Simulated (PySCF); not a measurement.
# Run report: Zr, charges calculation

Zr (Im-3m, 1 atom in the cell), computed with Kohn-Sham DFT of a periodic cell in Gaussian orbitals, PBE0(a), DZVP-MOLOPT-HYB/GTH-HYB (UZH) (PySCF 2.14.0).

The structure derives from an entry of the Crystallography Open Database. The run did not end well. It belongs to a series of runs on one base structure; here: exact exchange share = 0.15.

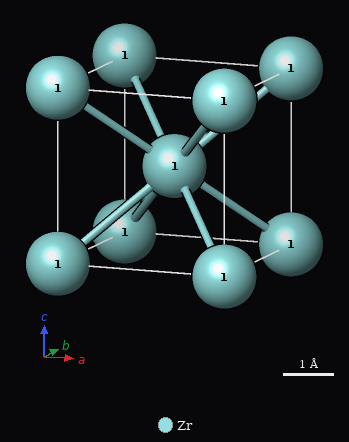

Figure 1. The input geometry (ball-and-stick view of the cell 2 times as large as that of the calculation, set on its symmetry axes, seen slightly off an axis; atoms are numbered from 1 in the order of the input). Near neighbours in the crystal (not all of them lie inside the picture): Zr has 8 Zr at 3.14 Å.

## Input file
```python
import json
import numpy as np
from pyscf.pbc import gto, scf, dft, df

cell = gto.Cell()
cell.basis = 'DZVP-MOLOPT-HYB-GTH-q12'
cell.pseudo = 'GTH-HYB-q12'
cell.fromfile('Zr.xyz')
cell.ke_cutoff = 241  # hartree
cell.exp_to_discard = 0.02
cell.precision = 1e-08
cell.max_memory = 5040  # MB
cell.verbose = 4
cell.build()

res = {}
kpts = cell.make_kpts([2, 2, 2])
mf = dft.KRKS(cell, kpts, xc='0.15*HF + 0.85*GGA_X_PBE, GGA_C_PBE', exxdiv='ewald')
mf = mf.density_fit()
mf.with_df._cderi_to_save = 'cderi.h5'
mf.with_df.build(j_only=False)
mf = mf.smearing(sigma=0.00183747, method='fermi')  # hartree
mf.conv_tol = 1e-07
mf.max_cycle = 60

mf.kernel()
res.update(converged=bool(mf.converged), e_tot=mf.e_tot, nelec=cell.nelectron, nao=cell.nao, mesh=list(map(int, cell.mesh)), a=cell.lattice_vectors().tolist(), coords=cell.atom_coords().tolist(),
           mo_energy=[np.real(x).tolist() for x in mf.mo_energy], mo_occ=[np.real(x).tolist() for x in mf.mo_occ])
res.update(e_free=mf.e_free, e_zero=mf.e_zero)
res.update(kpts=cell.get_scaled_kpts(kpts).tolist())
res['parts'] = {k: float(np.real(v)) for k, v in mf.scf_summary.items() if np.isscalar(v)}
json.dump(res, open('results.json', 'w'))
if not mf.converged:
    raise SystemExit('SCF not converged')

print('levels (eV)')
for i, kp in enumerate(res['kpts'][:40]):
    print('k %7.4f %7.4f %7.4f  ' % tuple(kp), ' '.join('%.3f' % (x * 27.211386) for x in res['mo_energy'][i][:11]))

# Mulliken populations
dm, s = np.asarray(mf.make_rdm1()), np.asarray(mf.get_ovlp())
sites = cell.aoslice_by_atom()[:, 2:]
tot = np.einsum('kij,kji->i', dm, s).real / len(kpts)
res['mulliken'] = [cell.atom_charge(i) - tot[a0:a1].sum() for i, (a0, a1) in enumerate(sites)]
print('Mulliken charges', np.round(res['mulliken'], 5))
res['meta_lowdin'] = mf.mulliken_meta()[1].tolist()
res['done'] = True
json.dump(res, open('results.json', 'w'))
```

## File Zr.xyz
```
1
Lattice="-1.8100000000 1.8100000000 1.8100000000 1.8100000000 -1.8100000000 1.8100000000 1.8100000000 1.8100000000 -1.8100000000" Properties=species:S:1:pos:R:3 pbc="T T T"
Zr     0.0000000000      0.0000000000      0.0000000000
```

Machine: 4 threads of AMD EPYC 7571, 176 GiB of memory available, shared host.

Command:
```bash
OMP_NUM_THREADS=4 python -u run.py > log
```

## Output
```
Discarded 0 diffused primitive functions, 0 contracted functions

******** <class 'pyscf.pbc.df.df.GDF'> ********
auxbasis = None
exp_to_discard = 0.02
len(kpts) = 8
ETB for Zr: l = 0, exps = 0.09231065994084 * 2^n , n = 0..7
ETB for Zr: l = 1, exps = 0.09231065994084 * 2^n , n = 0..7
ETB for Zr: l = 2, exps = 0.09231065994084 * 2^n , n = 0..7
ETB for Zr: l = 3, exps = 0.09231065994084 * 2^n , n = 0..7
ETB for Zr: l = 4, exps = 0.09231065994084 * 2^n , n = 0..7
ETB for Zr: l = 5, exps = 0.09231065994084 * 2^n , n = 0..7
ETB for Zr: l = 6, exps = 0.09231065994084 * 2^n , n = 0..7

WARN: Even tempered Gaussians are generated as DF auxbasis for  Zr

Drop 0 primitive fitting functions
make aux basis, num shells = 56, num cGTOs = 392
auxcell.rcut 19.681048040804686

******** <class 'pyscf.pbc.df.rsdf_builder._RSGDFBuilder'> ********
mesh = [7 7 7] (343 PWs)
ke_cutoff = 5.0616966251102244
omega = 0.2687805427644766
exclude_d_aux = True
exclude_dd_block = True
j2c_eig_always = False
has_long_range = True
```

## Outcome

| quantity | value |
| --- | --- |
| outcome | stopped at the time limit |
| space group (tolerance 0.01 Å) | Im-3m (229) |
| wall time | 4.1 min (CPU time 16 min) |
| peak memory | 0.42 GiB |

## What went wrong

The run was cut off by its time limit, so the output is incomplete. Notes on the run: Even tempered Gaussians are generated as DF auxbasis for  Zr. Points of doubt noted for this run: coarse mesh; mesh coarse for exact exchange.
